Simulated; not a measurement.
## Run report: Ta2C, phonon calculation (part 1 of 2)

- system: Ta2C (P-3m1, 3 atoms in the cell)
- method: DFT LDA, scalar-relativistic, plane waves, PAW, no spin polarisation

The structure derives from an entry of the Crystallography Open Database. Some settings of this run were made unusual or wrong on purpose.

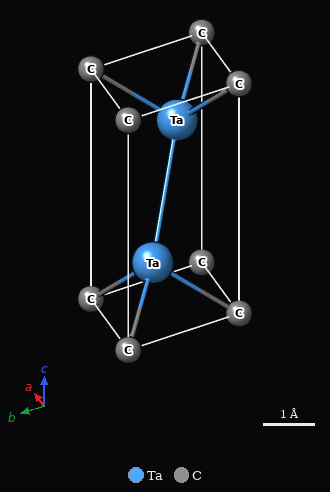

*The structure (ball-and-stick view of the cell of the calculation, seen at an oblique angle). An atom can appear more than once, as a periodic image.*

Near neighbours in the periodic cell (some may lie outside the picture): Ta has 3 C at 2.16 Å and 12 Ta at 3.00 to 3.08 Å; C has 6 Ta at 2.16 Å.

The input
```yaml
crystal:
  lattice:
    - [3.0771279738, 0.0, 0.0]
    - [-1.5385639869, 2.664870996, 0.0]
    - [0.0, 0.0, 4.8881533035]
  atoms:
    - { symbol: Ta, position: [0.3333333333, 0.6666666667, 0.2530795643] }
    - { symbol: Ta, position: [0.6666666667, 0.3333333333, 0.7469204357] }
    - { symbol: C, position: [0.0, 0.0, 0.0] }
basis:
  ecutwfc: 420
kpoints:
  mp_grid: { grid: [18, 18, 10] }
hamiltonian:
  xc: lda
scf:
  occupations: { method: fermi_dirac, width: 0.15 }
  max_iter: 80
output:
  eigenvalues: true
phonons:
  method: fd
  amplitude: 0.3
  supercell: [1, 1, 1]
  dielectric: false
```

Launched with:
```bash
dft run input.yaml --threads 1 --pin off --max-ram 3072MiB --backend cpu --events-out ev --progress --plain --runs-dir out
```

What the program printed
```
band count auto-derived: 21 (N_el = 30.0; filled up to band 15; 19 by the electrons, moments and atoms)
Engine: dft, aarch64-unknown-linux-gnu
Pseudopotentials: kind: paw
Pseudopotential: Ta, paw, valence charge 13, recommended cutoff 420 eV (normal), Ta.paw
Pseudopotential: C, paw, valence charge 4, recommended cutoff 420 eV (normal), C.paw
Functional definition: SPW92
  exchange = slater_x
  correlation = pw_c
Crystal: 3 atoms, lattice volume = 40.084 Å³
Basis set: ecut = 420 eV, 773 PW (Γ)
Bands: 21, of which v1, the nominal top of the filled ones, is band 15 counted from 1 (14 counted from 0)
Symmetry: 12 space group operations
k-points: 330 of 3240
Non-local potential: Ta, projectors of the file, l = 0: 3, l = 1: 2, l = 2: 2, l = 3: 1
Non-local potential: C, projectors of the file, l = 0: 2, l = 1: 2, l = 2: 1
PAW form: soft (Blöchl's): semilocal exchange-correlation on the pseudo side does not see the compensation charge
PAW frozen core: Ta, regenerated for the run's functional, and the local potential with it (the file was generated under x = pbe(κ = 0.804, μ = 0.2195149727645171), c = pbe(β = 0.06672455060314922))
PAW frozen core: C, regenerated for the run's functional, and the local potential with it (the file was generated under x = pbe(κ = 0.804, μ = 0.2195149727645171), c = pbe(β = 0.06672455060314922))
PAW one-centre angular grid: Ta, 590 points (default); XC on 64 Gauss nodes
PAW one-centre angular grid: C, 110 points (default); XC on 64 Gauss nodes
Initial density: superposition of atomic densities (neutral atoms: chi_scale 0, normalization atom), corrected by the library's trained network
Initial wavefunctions: pseudopotential atomic-orbital guess
Functional: x = slater, c = lda
SCF iter   1: F=—  HF=-19610.191101 eV  |F-HF|=—  |Δ(HF+E_count)|=         —  Δρ=6.54e-3  dr2=1.07e-2  ethr=1.77e-3  ⟨swp⟩=5.0  Hψ=30984  notcnv=0
preconditioner: auto → Kerker (q_TF=auto, 2.600 Å⁻¹)  [metal: Δε(μ)=0.004 eV  Ē_g=8.108 eV  σ=0.150 eV  W_gap=0.01  n_scr=10 (ndim 8)  ℏωp=21.9 eV  f_vac=0.000  D(μ)=0.85/eV (n_scr^D=2)]
SCF iter   2: F=—  HF=-19610.188725 eV  |F-HF|=—  |Δ(HF+E_count)|=   2.38e-3  Δρ=3.71e-3  dr2=3.70e-3  ethr=3.56e-5  ⟨swp⟩=1.0  Hψ=9584  notcnv=0
SCF iter   3: F=—  HF=-19610.187789 eV  |F-HF|=—  |Δ(HF+E_count)|=   9.36e-4  Δρ=6.95e-4  dr2=1.99e-4  ethr=1.23e-5  ⟨swp⟩=2.0  Hψ=7596  notcnv=0
SCF iter   4: F=—  HF=-19610.187728 eV  |F-HF|=—  |Δ(HF+E_count)|=   6.10e-5  Δρ=2.04e-4  dr2=1.35e-5  ethr=6.63e-7  ⟨swp⟩=2.2  Hψ=7956  notcnv=0
SCF iter   5: F=—  HF=-19610.187724 eV  |F-HF|=—  |Δ(HF+E_count)|=   4.75e-6  Δρ=3.56e-5  dr2=7.94e-7  ethr=4.51e-8  ⟨swp⟩=2.0  Hψ=8537  notcnv=0
SCF iter   6: F=—  HF=-19610.187723 eV  |F-HF|=—  |Δ(HF+E_count)|=   4.04e-7  Δρ=8.57e-6  dr2=4.09e-8  ethr=2.65e-9  ⟨swp⟩=2.0  Hψ=9064  notcnv=0
SCF iter   7: F=—  HF=-19610.187723 eV  |F-HF|=—  |Δ(HF+E_count)|=   1.28e-8  Δρ=1.53e-6  dr2=1.71e-9  ethr=1.36e-10  ⟨swp⟩=2.0  Hψ=9259  notcnv=0
SCF iter   8: F=-19610.187723 eV  HF=-19610.187723 eV  |F-HF|=1.09e-11  |Δ(HF+E_count)|=  4.40e-10  Δρ=3.02e-7  dr2=3.47e-11  ethr=3.33e-12  ⟨swp⟩=4.9  Hψ=21289  notcnv=0
SCF 1 converged in 8 iterations: F = -19610.187723 eV  dr2 = 3.47e-11
  greatest PAW one-centre occupation: 1.000 electrons in one spin orbital (limit 2), on the Ta atom at site 1 (counted from 0), in its partial waves of l = 0
Symmetry: 2 space group operations
k-points: 866 of 3240 (time reversal used)
Initial density: handed on by an earlier stage of this run
Initial wavefunctions: those handed on with the density
iter 1 solved again at ethr=1.68e-3 eV; its pass at ethr=3.10e-3 eV (dr2=5.03e-1 eV) is discarded
SCF iter   1: F=—  HF=-19609.456684 eV  |F-HF|=—  |Δ(HF+E_count)|=         —  Δρ=3.59e-2  dr2=5.05e-1  ethr=1.68e-3  ⟨swp⟩=1.0  Hψ=130978  notcnv=0
preconditioner: auto → Kerker (q_TF=auto, 2.600 Å⁻¹)  [metal: Δε(μ)=0.004 eV  Ē_g=8.131 eV  σ=0.150 eV  W_gap=0.01  n_scr=10 (ndim 8)  ℏωp=21.9 eV  f_vac=0.000  D(μ)=0.92/eV (n_scr^D=2)]
SCF iter   2: F=—  HF=-19609.319034 eV  |F-HF|=—  |Δ(HF+E_count)|=   1.38e-1  Δρ=1.87e-2  dr2=1.36e-1  ethr=1.68e-3  ⟨swp⟩=2.0  Hψ=24325  notcnv=0
SCF iter   3: F=—  HF=-19609.262618 eV  |F-HF|=—  |Δ(HF+E_count)|=   5.64e-2  Δρ=2.98e-3  dr2=3.86e-3  ethr=4.52e-4  ⟨swp⟩=2.0  Hψ=27108  notcnv=0
SCF iter   4: F=—  HF=-19609.261415 eV  |F-HF|=—  |Δ(HF+E_count)|=   1.20e-3  Δρ=9.59e-4  dr2=2.83e-4  ethr=1.29e-5  ⟨swp⟩=2.0  Hψ=23223  notcnv=0
SCF iter   5: F=—  HF=-19609.261337 eV  |F-HF|=—  |Δ(HF+E_count)|=   7.82e-5  Δρ=8.56e-5  dr2=4.23e-6  ethr=9.44e-7  ⟨swp⟩=2.6  Hψ=24284  notcnv=0
SCF iter   6: F=—  HF=-19609.261337 eV  |F-HF|=—  |Δ(HF+E_count)|=   1.71e-7  Δρ=2.27e-5  dr2=3.05e-7  ethr=1.41e-8  ⟨swp⟩=2.4  Hψ=24722  notcnv=0
SCF iter   7: F=—  HF=-19609.261337 eV  |F-HF|=—  |Δ(HF+E_count)|=   1.04e-7  Δρ=6.47e-6  dr2=3.93e-8  ethr=1.02e-9  ⟨swp⟩=2.0  Hψ=24281  notcnv=0
SCF iter   8: F=—  HF=-19609.261337 eV  |F-HF|=—  |Δ(HF+E_count)|=   7.35e-9  Δρ=1.44e-6  dr2=1.15e-9  ethr=1.31e-10  ⟨swp⟩=2.1  Hψ=23047  notcnv=0
SCF iter   9: F=-19609.261337 eV  HF=-19609.261337 eV  |F-HF|=1.82e-11  |Δ(HF+E_count)|=  2.87e-10  Δρ=2.81e-7  dr2=3.85e-11  ethr=1.00e-12  ⟨swp⟩=5.2  Hψ=65657  notcnv=0
SCF 2 converged in 9 iterations: F = -19609.261337 eV  dr2 = 3.85e-11
  greatest PAW one-centre occupation: 1.000 electrons in one spin orbital (limit 2), on the Ta atom at site 0 (counted from 0), in its partial waves of l = 0
iter 1 solved again at ethr=1.39e-3 eV; its pass at ethr=3.10e-3 eV (dr2=4.17e-1 eV) is discarded
SCF iter   1: F=—  HF=-19609.759728 eV  |F-HF|=—  |Δ(HF+E_count)|=         —  Δρ=2.72e-2  dr2=4.16e-1  ethr=1.39e-3  ⟨swp⟩=1.0  Hψ=145166  notcnv=0
preconditioner: auto → Kerker (q_TF=auto, 2.600 Å⁻¹)  [metal: Δε(μ)=0.005 eV  Ē_g=7.783 eV  σ=0.150 eV  W_gap=0.01  n_scr=10 (ndim 8)  ℏωp=21.9 eV  f_vac=0.000  D(μ)=0.98/eV (n_scr^D=2)]
SCF iter   2: F=—  HF=-19609.695403 eV  |F-HF|=—  |Δ(HF+E_count)|=   6.43e-2  Δρ=1.36e-2  dr2=9.03e-2  ethr=1.39e-3  ⟨swp⟩=1.8  Hψ=21777  notcnv=0
SCF iter   3: F=—  HF=-19609.674529 eV  |F-HF|=—  |Δ(HF+E_count)|=   2.09e-2  Δρ=3.71e-3  dr2=1.20e-2  ethr=3.01e-4  ⟨swp⟩=2.0  Hψ=22029  notcnv=0
SCF iter   4: F=—  HF=-19609.671622 eV  |F-HF|=—  |Δ(HF+E_count)|=   2.91e-3  Δρ=9.30e-4  dr2=3.69e-4  ethr=3.99e-5  ⟨swp⟩=1.7  Hψ=23442  notcnv=0
SCF iter   5: F=—  HF=-19609.671507 eV  |F-HF|=—  |Δ(HF+E_count)|=   1.15e-4  Δρ=2.05e-4  dr2=2.85e-5  ethr=1.23e-6  ⟨swp⟩=2.0  Hψ=26199  notcnv=0
SCF iter   6: F=—  HF=-19609.671502 eV  |F-HF|=—  |Δ(HF+E_count)|=   5.00e-6  Δρ=6.35e-5  dr2=2.17e-6  ethr=9.49e-8  ⟨swp⟩=2.1  Hψ=23184  notcnv=0
SCF iter   7: F=—  HF=-19609.671501 eV  |F-HF|=—  |Δ(HF+E_count)|=   5.15e-7  Δρ=1.39e-5  dr2=9.00e-8  ethr=7.24e-9  ⟨swp⟩=2.0  Hψ=23518  notcnv=0
SCF iter   8: F=—  HF=-19609.671501 eV  |F-HF|=—  |Δ(HF+E_count)|=   2.50e-8  Δρ=1.91e-6  dr2=1.81e-9  ethr=3.00e-10  ⟨swp⟩=2.0  Hψ=24171  notcnv=0
SCF iter   9: F=-19609.671501 eV  HF=-19609.671501 eV  |F-HF|=4.00e-11  |Δ(HF+E_count)|=  5.02e-10  Δρ=3.75e-7  dr2=6.47e-11  ethr=1.00e-12  ⟨swp⟩=3.2  Hψ=73055  notcnv=0
SCF 3 converged in 9 iterations: F = -19609.671501 eV  dr2 = 6.47e-11
iter 1 solved again at ethr=5.36e-4 eV; its pass at ethr=3.10e-3 eV (dr2=1.61e-1 eV) is discarded
SCF iter   1: F=—  HF=-19609.363361 eV  |F-HF|=—  |Δ(HF+E_count)|=         —  Δρ=2.83e-2  dr2=1.59e-1  ethr=5.36e-4  ⟨swp⟩=1.0  Hψ=132267  notcnv=0
preconditioner: auto → Kerker (q_TF=auto, 2.600 Å⁻¹)  [metal: Δε(μ)=0.003 eV  Ē_g=8.358 eV  σ=0.150 eV  W_gap=0.00  n_scr=10 (ndim 8)  ℏωp=21.9 eV  f_vac=0.000  D(μ)=1.07/eV (n_scr^D=2)]
SCF iter   2: F=—  HF=-19609.339055 eV  |F-HF|=—  |Δ(HF+E_count)|=   2.43e-2  Δρ=1.54e-2  dr2=4.52e-2  ethr=5.31e-4  ⟨swp⟩=1.0  Hψ=18186  notcnv=0
SCF iter   3: F=—  HF=-19609.329287 eV  |F-HF|=—  |Δ(HF+E_count)|=   9.77e-3  Δρ=2.12e-3  dr2=2.45e-3  ethr=1.51e-4  ⟨swp⟩=2.3  Hψ=25276  notcnv=0
SCF iter   4: F=—  HF=-19609.328884 eV  |F-HF|=—  |Δ(HF+E_count)|=   4.03e-4  Δρ=6.56e-4  dr2=1.96e-4  ethr=8.18e-6  ⟨swp⟩=2.3  Hψ=22323  notcnv=0
SCF iter   5: F=—  HF=-19609.328840 eV  |F-HF|=—  |Δ(HF+E_count)|=   4.34e-5  Δρ=8.93e-5  dr2=3.81e-6  ethr=6.52e-7  ⟨swp⟩=2.0  Hψ=22639  notcnv=0
SCF iter   6: F=—  HF=-19609.328838 eV  |F-HF|=—  |Δ(HF+E_count)|=   1.97e-6  Δρ=2.29e-5  dr2=3.53e-7  ethr=1.27e-8  ⟨swp⟩=2.0  Hψ=24329  notcnv=0
SCF iter   7: F=—  HF=-19609.328838 eV  |F-HF|=—  |Δ(HF+E_count)|=   2.74e-8  Δρ=7.16e-6  dr2=4.80e-8  ethr=1.18e-9  ⟨swp⟩=2.0  Hψ=24280  notcnv=0
SCF iter   8: F=—  HF=-19609.328838 eV  |F-HF|=—  |Δ(HF+E_count)|=   9.18e-9  Δρ=1.66e-6  dr2=1.25e-9  ethr=1.60e-10  ⟨swp⟩=2.1  Hψ=21827  notcnv=0
SCF iter   9: F=-19609.328838 eV  HF=-19609.328838 eV  |F-HF|=6.55e-11  |Δ(HF+E_count)|=  3.57e-10  Δρ=3.76e-7  dr2=7.74e-11  ethr=1.00e-12  ⟨swp⟩=5.3  Hψ=65778  notcnv=0
SCF 4 converged in 9 iterations: F = -19609.328838 eV  dr2 = 7.74e-11
the harmonic batch is solved at displacements of 0.01875 Å and a dr2 threshold of 1.0e-9 eV too, to whose constants those of the typed 0.3 Å and 1.0e-9 eV are held (scf.occupations.method, Limitations)
SCF iter   1: F=—  HF=-19610.191101 eV  |F-HF|=—  |Δ(HF+E_count)|=         —  Δρ=6.54e-3  dr2=1.07e-2  ethr=1.77e-3  ⟨swp⟩=5.0  Hψ=30984  notcnv=0
SCF iter   2: F=—  HF=-19610.188725 eV  |F-HF|=—  |Δ(HF+E_count)|=   2.38e-3  Δρ=3.71e-3  dr2=3.70e-3  ethr=3.56e-5  ⟨swp⟩=1.0  Hψ=9584  notcnv=0
SCF iter   3: F=—  HF=-19610.187789 eV  |F-HF|=—  |Δ(HF+E_count)|=   9.36e-4  Δρ=6.95e-4  dr2=1.99e-4  ethr=1.23e-5  ⟨swp⟩=2.0  Hψ=7596  notcnv=0
SCF iter   4: F=—  HF=-19610.187728 eV  |F-HF|=—  |Δ(HF+E_count)|=   6.10e-5  Δρ=2.04e-4  dr2=1.35e-5  ethr=6.63e-7  ⟨swp⟩=2.2  Hψ=7956  notcnv=0
SCF iter   5: F=—  HF=-19610.187724 eV  |F-HF|=—  |Δ(HF+E_count)|=   4.75e-6  Δρ=3.56e-5  dr2=7.94e-7  ethr=4.51e-8  ⟨swp⟩=2.0  Hψ=8537  notcnv=0
SCF iter   6: F=—  HF=-19610.187723 eV  |F-HF|=—  |Δ(HF+E_count)|=   4.04e-7  Δρ=8.57e-6  dr2=4.09e-8  ethr=2.65e-9  ⟨swp⟩=2.0  Hψ=9064  notcnv=0
SCF iter   7: F=—  HF=-19610.187723 eV  |F-HF|=—  |Δ(HF+E_count)|=   1.28e-8  Δρ=1.53e-6  dr2=1.71e-9  ethr=1.36e-10  ⟨swp⟩=2.0  Hψ=9259  notcnv=0
SCF iter   8: F=-19610.187723 eV  HF=-19610.187723 eV  |F-HF|=1.09e-11  |Δ(HF+E_count)|=  4.40e-10  Δρ=3.02e-7  dr2=3.47e-11  ethr=3.33e-12  ⟨swp⟩=4.9  Hψ=21289  notcnv=0
SCF 5 converged in 8 iterations: F = -19610.187723 eV  dr2 = 3.47e-11
Initial wavefunctions: pseudopotential atomic-orbital guess (no wavefunctions were taken with the density)
iter 1 solved again at ethr=4.94e-6 eV; its pass at ethr=3.10e-3 eV (dr2=1.48e-3 eV) is discarded
SCF iter   1: F=—  HF=-19610.184978 eV  |F-HF|=—  |Δ(HF+E_count)|=         —  Δρ=2.00e-3  dr2=1.47e-3  ethr=4.94e-6  ⟨swp⟩=2.3  Hψ=114164  notcnv=0
preconditioner: auto → Kerker (q_TF=auto, 2.600 Å⁻¹)  [metal: Δε(μ)=0.004 eV  Ē_g=8.106 eV  σ=0.150 eV  W_gap=0.01  n_scr=10 (ndim 8)  ℏωp=21.9 eV  f_vac=0.000  D(μ)=0.86/eV (n_scr^D=2)]
SCF iter   2: F=—  HF=-19610.184575 eV  |F-HF|=—  |Δ(HF+E_count)|=   4.03e-4  Δρ=1.09e-3  dr2=4.55e-4  ethr=4.89e-6  ⟨swp⟩=1.4  Hψ=18532  notcnv=0
SCF iter   3: F=—  HF=-19610.184374 eV  |F-HF|=—  |Δ(HF+E_count)|=   2.00e-4  Δρ=1.27e-4  dr2=6.66e-6  ethr=1.52e-6  ⟨swp⟩=2.0  Hψ=22371  notcnv=0
SCF iter   4: F=—  HF=-19610.184371 eV  |F-HF|=—  |Δ(HF+E_count)|=   2.87e-6  Δρ=3.75e-5  dr2=6.55e-7  ethr=2.22e-8  ⟨swp⟩=2.0  Hψ=24325  notcnv=0
SCF iter   5: F=—  HF=-19610.184371 eV  |F-HF|=—  |Δ(HF+E_count)|=   6.52e-8  Δρ=8.06e-6  dr2=2.32e-8  ethr=2.18e-9  ⟨swp⟩=2.4  Hψ=23210  notcnv=0
SCF iter   6: F=—  HF=-19610.184371 eV  |F-HF|=—  |Δ(HF+E_count)|=   8.83e-9  Δρ=1.34e-6  dr2=8.82e-10  ethr=7.75e-11  ⟨swp⟩=2.1  Hψ=25395  notcnv=0
SCF iter   7: F=-19610.184371 eV  HF=-19610.184371 eV  |F-HF|=7.28e-12  |Δ(HF+E_count)|=  2.58e-10  Δρ=2.12e-7  dr2=2.61e-11  ethr=1.00e-12  ⟨swp⟩=5.0  Hψ=62829  notcnv=0
SCF 6 converged in 7 iterations: F = -19610.184371 eV  dr2 = 2.61e-11
iter 1 solved again at ethr=6.48e-6 eV; its pass at ethr=3.10e-3 eV (dr2=1.94e-3 eV) is discarded
```

Timing: the run behind this took 9.2 min on one thread of Arm Neoverse V2, with a peak memory of 1 GiB. The host was shared, so the time is rough. The program was a development build.
